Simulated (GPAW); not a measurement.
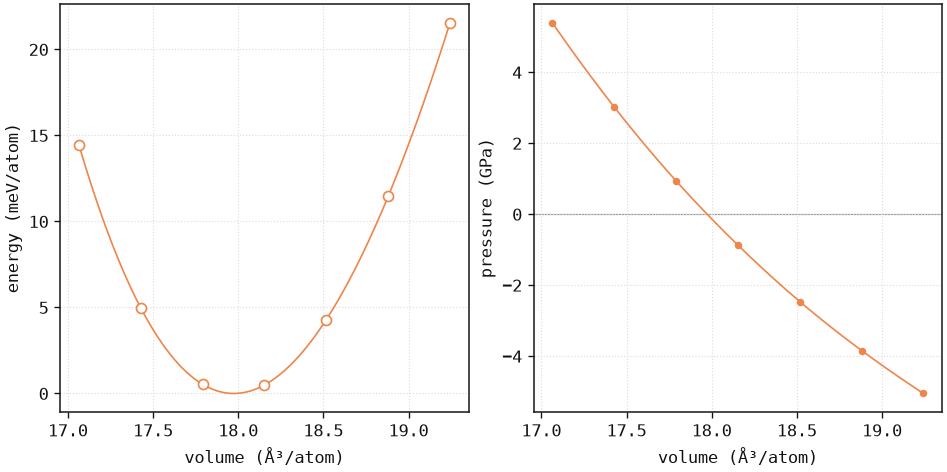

Energy and pressure against volume for Ag, space group Im-3m (No. 229).

A third-order Birch–Murnaghan fit gives V0 = 17.97 Å³/atom, B0 = 89.7 GPa and B′ = 5.7. The energy is 14.45 meV/atom at volume 17.06 Å³/atom and 21.54 meV/atom at 19.24 Å³/atom; the lowest computed point is at volume 18.15 Å³/atom (0.50 meV/atom). The pressure falls from 5.39 GPa at volume 17.06 Å³/atom to −5.05 GPa at 19.24 Å³/atom, and changes sign near 17.98 Å³/atom.

Calculation (GPAW 26.7.0): PAW DFT in plane waves, on a grid or in atomic orbitals, no spin polarisation; energies at scaled volumes of the given cell, shape and fractions fixed, counted from the fit's minimum, third-order Birch-Murnaghan fit. Level: PBE.

```json
{"setting": "k mesh", "value": "11×11×11"}
{"setting": "occupations", "value": "Fermi–Dirac"}
{"setting": "smearing width", "value": "0.05 eV"}
{"setting": "potentials", "value": "GPAW PAW data sets (gpaw data 1.2.1)"}
{"setting": "wave cutoff", "value": "600 eV"}
{"setting": "program settings", "value": "basis pw"}
```

Structure:
```cif
data_structure
_symmetry_space_group_name_H-M 'P 1'
_symmetry_Int_Tables_number 1
_cell_length_a 2.8677
_cell_length_b 2.8677
_cell_length_c 2.8677
_cell_angle_alpha 109.471
_cell_angle_beta 109.471
_cell_angle_gamma 109.471
_cell_volume 18.15
loop_
_atom_site_label
_atom_site_type_symbol
_atom_site_fract_x
_atom_site_fract_y
_atom_site_fract_z
_atom_site_occupancy
Ag1 Ag 0.00000 0.00000 0.00000 1
```

Cost: the PBE equation of state behind this took 67 s (wall time) on one thread of Intel Xeon 6975P-C (Granite Rapids). The host was shared, so the time is rough.
